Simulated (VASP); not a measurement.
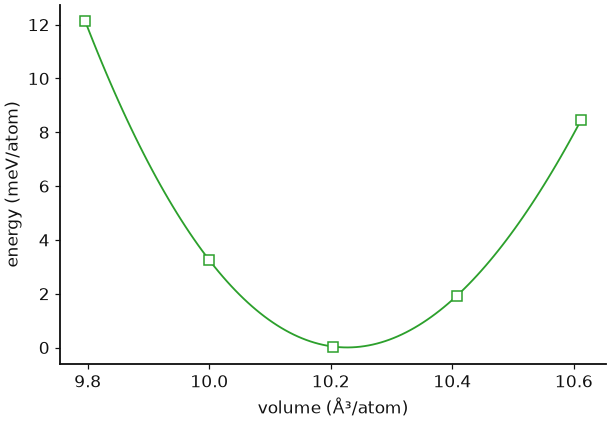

Plotted: energy against volume for Al₂O₃, space group P-6m2 (No. 187).

Starting cell:
```xyz
5
Lattice="2.8422 0.0000 0.0000 -1.4211 2.4614 0.0000 0.0000 0.0000 7.2930" Properties=species:S:1:pos:R:3 pbc="T T T"
Al    0.0000    0.0000    5.9193
Al    0.0000    0.0000    1.3737
O     0.0000    1.6409    5.2521
O     1.4211    0.8205    0.0000
O     0.0000    1.6409    2.0409
```

How it was computed, with VASP 6.6.1: plane-wave DFT, no spin polarisation; energies at scaled volumes of the given cell, shape and fractions fixed, counted from the fit's minimum, third-order Birch-Murnaghan fit. Level: LDA.

- k mesh: 10×10×4
- occupations: Gaussian
- smearing width: 0.02 eV
- potentials: VASP PAW LDA potentials, recommended
- wave cutoff: 520 eV

From this curve and the settings, what does the calculation give for the pressure at the same points?

The pressure falls from 9.10 GPa at volume 9.80 Å³/atom to −7.03 GPa at 10.61 Å³/atom, and changes sign near 10.22 Å³/atom.

| volume (Å³/atom) | pressure (GPa) |
| --- | --- |
| 9.80 | 9.10 |
| 10.00 | 4.43 |
| 10.20 | 0.22 |
| 10.41 | −3.59 |
| 10.61 | −7.03 |

Keep in mind: the atomic fractions, and in a volume scan the shape, are frozen while scaling, which makes layered, chain and framework solids too stiff.

Time and hardware: 6 timed runs behind this (LDA equation of state; inputs of 5 atoms) took 16 to 86 s of wall time each (median 17 s), on 2 MPI ranks of Intel Xeon Platinum 8488C (Sapphire Rapids). Launch command: `mpirun -np 2 vasp_std > vasp.out`. The hosts were shared with other jobs, which can slow a run.
